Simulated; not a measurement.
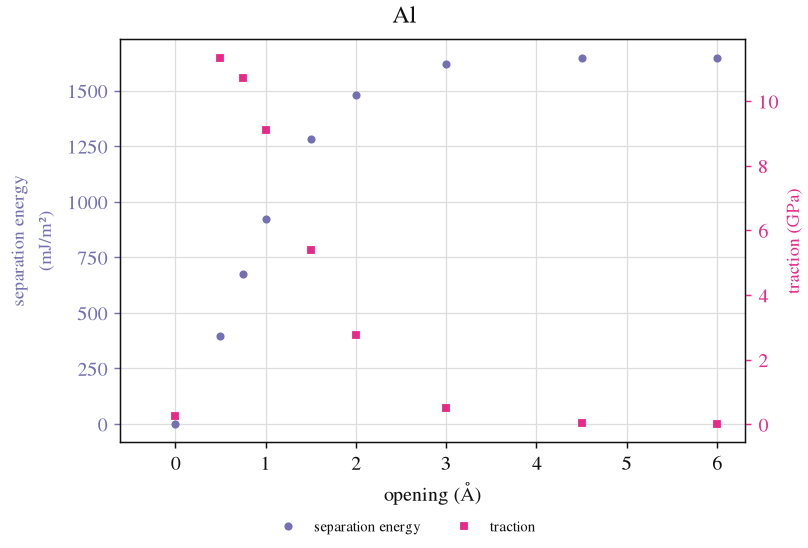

Plotted: separation energy and traction against opening for Al, space group Fm-3m (No. 225).

Starting cell:
```yaml
crystal:
  lattice:
    - [2.02398, -2.02398, 0.00000]
    - [2.02398, 0.00000, -2.02398]
    - [8.09592, 8.09592, 8.09592]
  atoms:
    - { symbol: Al, position: [0.66667, 0.66667, 0.08332] }
    - { symbol: Al, position: [0.00000, 0.00000, 0.91665] }
    - { symbol: Al, position: [0.33333, 0.33333, 0.24998] }
    - { symbol: Al, position: [0.66667, 0.66667, 0.58332] }
    - { symbol: Al, position: [0.00000, 0.00000, 0.41665] }
    - { symbol: Al, position: [0.33333, 0.33333, 0.74998] }
```

Computed with an electronic-structure code: rigid opening of a crystal across a plane by lengthening cell vector c along the normal, one cut a cell, unrelaxed, by plane-wave density functional theory with PAW datasets, free energies less that of the undisturbed cell; scalar-relativistic. Level: PBE, no spin polarisation.

wave cutoff 420 eV; k mesh 19×19×4; occupations Gaussian; smearing width 0.15 eV; k shift (0, 0, 0) (mesh steps); start as given; height of the cut 0 (fraction of cell vector c).

The points at opening −0.30 Å, −0.15 Å and 0.25 Å are left out of the plot. What values does the calculation give there?

```
opening (Å)  separation energy (mJ/m²)  traction (GPa)
      -0.30                      322.9          -26.07
      -0.15                       64.8           -9.69
       0.25                      131.0            8.95
```

Caveats: reference crystal is not relaxed.

Cost: 12 of the runs behind this (PBE single point; inputs of 6 atoms) took 4.6 to 14 s of wall time each (median 7.3 s), on 2 threads of AMD EPYC 7R43 (Zen 3) or Arm Neoverse V1. Launch command: `dft run input.yaml --threads 2 --pin off --max-ram 5120MiB --backend cpu --events-out ev --progress --plain --runs-dir out`. The hosts were shared, and the program was a development build.
